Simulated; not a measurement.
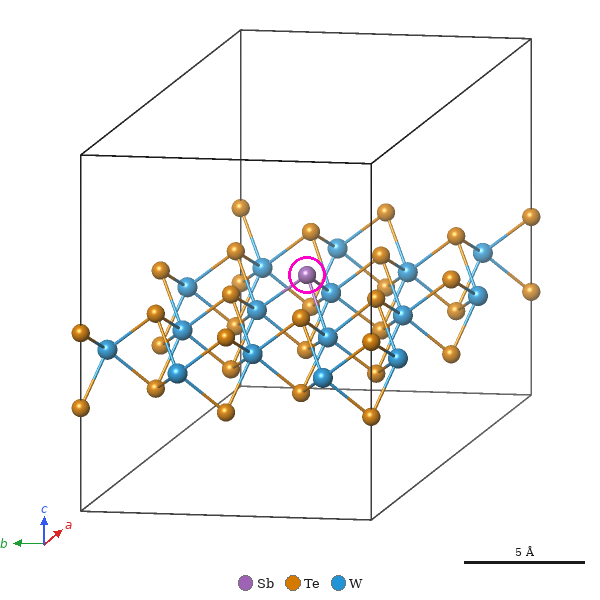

Ball-and-stick drawing of the structure, looking from a general direction. The frame is the supercell; atoms at its boundary are shown with their periodic copies. The host is Te₂W, in a cell of 36 sites, and the cell is neutral. A ring marks the defect's site.

Question: Identify the point defect.

Answer: Antimony on a tellurium site (a substitutional impurity). It is bonded to three W in a trigonal pyramidal arrangement at about 2.7 to 2.8 Å. Some metal-metal contacts may not be counted.

It goes back to a structure listed in the Materials Project, repeated into a supercell with a point defect put in. Earlier steps of the study, as a rule a relaxation of our own, may have changed the cell and positions, so they can lie some per cent off the listed ones. It was set up as input for a calculation with the program.

Timing: the PBE+D3(BJ) relaxation behind this (36 atoms in its input) was stopped at its time limit after 36 min of wall time on 4 threads of Arm Neoverse V2, with a peak memory of 8.3 GiB. The machine was shared with other jobs. The program was a development build.
